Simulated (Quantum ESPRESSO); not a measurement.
# A series of single points on TiRu

System: TiRu (2 atoms in the cell).
Method: Kohn-Sham DFT of a periodic cell, PBE, SSSP 1.3 efficiency PBE, no spin polarisation (Quantum ESPRESSO 7.5).

The 7 runs differ only in the geometry, by an even scaling of the cell at fixed fractional positions. The structure derives from an entry of the Crystallography Open Database.

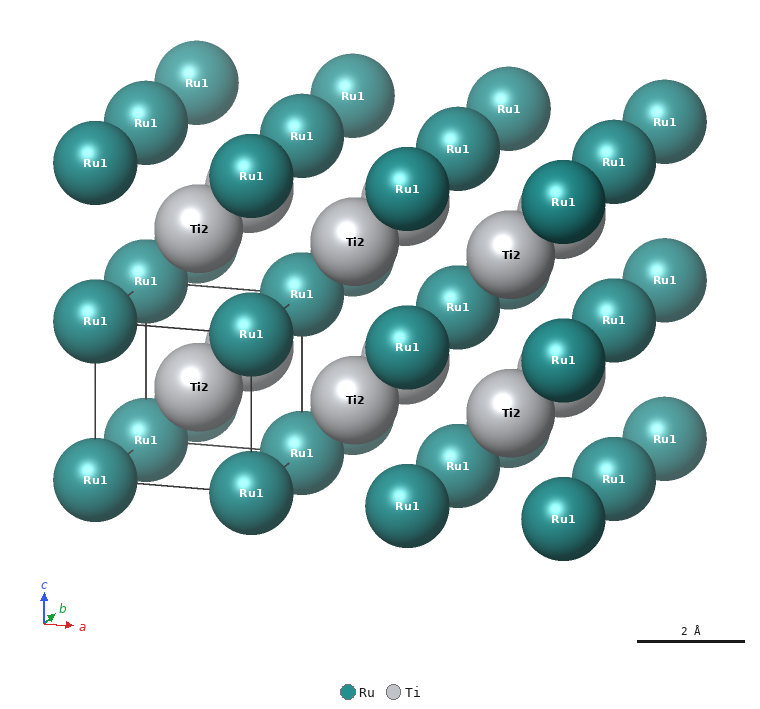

Figure 1. The structure of run 4 (spheres-only view of the cell of the calculation, repeated 3 × 2 × 2, seen slightly off an axis; atoms are numbered from 1 in the order of the input).

### Input of run 4
```
&CONTROL
  calculation = 'scf'
  prefix = 'pwscf'
  outdir = './tmp'
  pseudo_dir = './pseudo'
  tprnfor = .true.
  tstress = .true.
  disk_io = 'nowf'
/
&SYSTEM
  ibrav = 0
  nat = 2
  ntyp = 2
  ecutwfc = 60
  ecutrho = 440
  nbnd = 21
  occupations = 'smearing'
  smearing = 'fd'
  degauss = 0.00367493
/
&ELECTRONS
  conv_thr = 4d-10
  electron_maxstep = 120
  mixing_beta = 0.5
/
ATOMIC_SPECIES
Ru   101.0700 Ru_ONCV_PBE-1.0.oncvpsp.upf
Ti    47.8670 ti_pbe_v1.4.uspp.F.UPF
CELL_PARAMETERS angstrom
   3.0670000000    0.0000000000    0.0000000000
   0.0000000000    3.0670000000    0.0000000000
   0.0000000000    0.0000000000    3.0670000000
ATOMIC_POSITIONS crystal
Ru     0.0000000000    0.0000000000    0.0000000000
Ti     0.5000000000    0.5000000000    0.5000000000
K_POINTS automatic
9 9 9 0 0 0
```

Command:
```bash
OMP_NUM_THREADS=1 pw.x -in pw.in > pw.out
```

Run 5 differs from it as follows:
```diff
-   3.0670000000    0.0000000000    0.0000000000
-   0.0000000000    3.0670000000    0.0000000000
-   0.0000000000    0.0000000000    3.0670000000
+   3.0873118502    0.0000000000    0.0000000000
+   0.0000000000    3.0873118502    0.0000000000
+   0.0000000000    0.0000000000    3.0873118502
```

### Results, with one run withheld

```tsv
run	volume per atom (Å³)	free energy per atom, from the lowest run given (meV)	pressure (GPa)
1	13.559	57.16	18.97
2	13.848	28.27	13.02
3	14.136	9.56	7.67
4	14.425	0.00	2.84
5	14.713	?	?
6	15.002	4.79	−5.40
7	15.290	17.55	−8.89
```

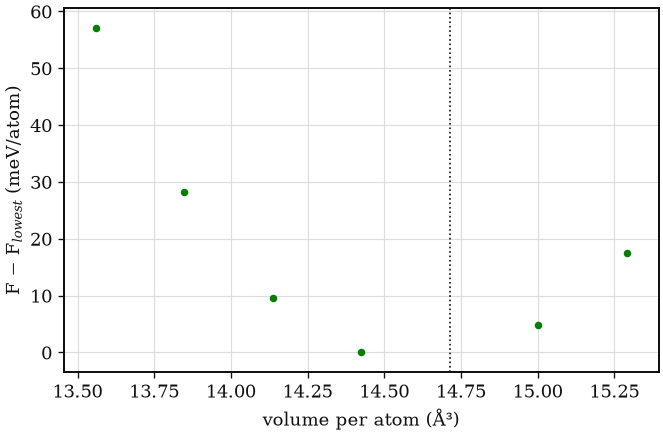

Figure 2. Free energy per atom of the runs given; the dotted line marks run 5.

What should run 5 give?

A cubic polynomial in V^(−2/3) (the Birch–Murnaghan form), fitted to the 6 runs given, misses them by at most 0.02 meV per atom. With x = V^(−2/3) − 0.16930 Å⁻², it reads F = 1.5173 + 3220.5 x + 7.9625e+05 x² + 6.219e+05 x³ (meV per atom). At run 5 it gives −1.33 meV per atom, and the run itself gives −1.32. The slope of the fit gives a pressure −dF/dV of −1.39 GPa there, and the run prints −1.49 GPa. The two needn't agree exactly: the fit is approximate, and the printed stress is taken on a finite basis. The fit has its minimum at 14.617 Å³ per atom, where V d²F/dV² gives 216 GPa: the bulk modulus at this level, since symmetry fixes the shape and the positions.

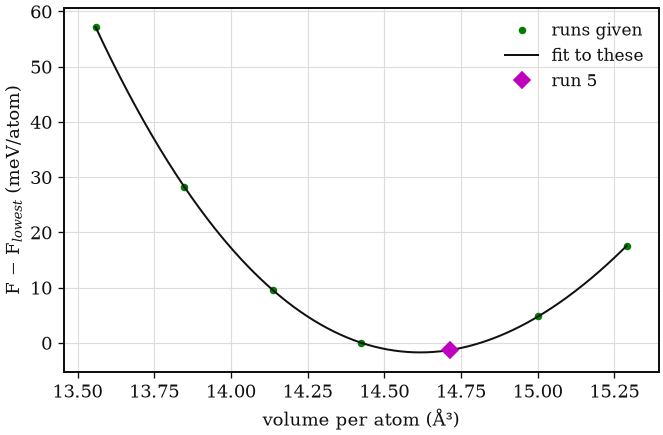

Figure 3. The fit and the withheld run.

### Some lines of the output (run 5)
```
[...]
     total energy              =    -307.90599565 Ry
     total energy              =    -307.90615660 Ry
     total energy              =    -307.90609154 Ry
     total energy              =    -307.90612790 Ry
     total energy              =    -307.90612825 Ry
     total energy              =    -307.90612800 Ry
     total energy              =    -307.90612804 Ry
     total energy              =    -307.90612805 Ry
     total energy              =    -307.90612803 Ry
     the Fermi energy is    19.0330 ev
!    total energy              =    -307.90612803 Ry
     The total energy is F=E-TS. E is the sum of the following terms:
     Computing stress (Cartesian axis) and pressure
          total   stress  (Ry/bohr**3)                   (kbar)     P=      -14.93
```

Notes on the run: negative rho.

Time and hardware: 7 timed runs behind this (PBE single point; inputs of 2 atoms) took 20 to 28 s of wall time each (median 23 s), on one thread of Arm Neoverse V1. The hosts were shared with other jobs, which can slow a run.
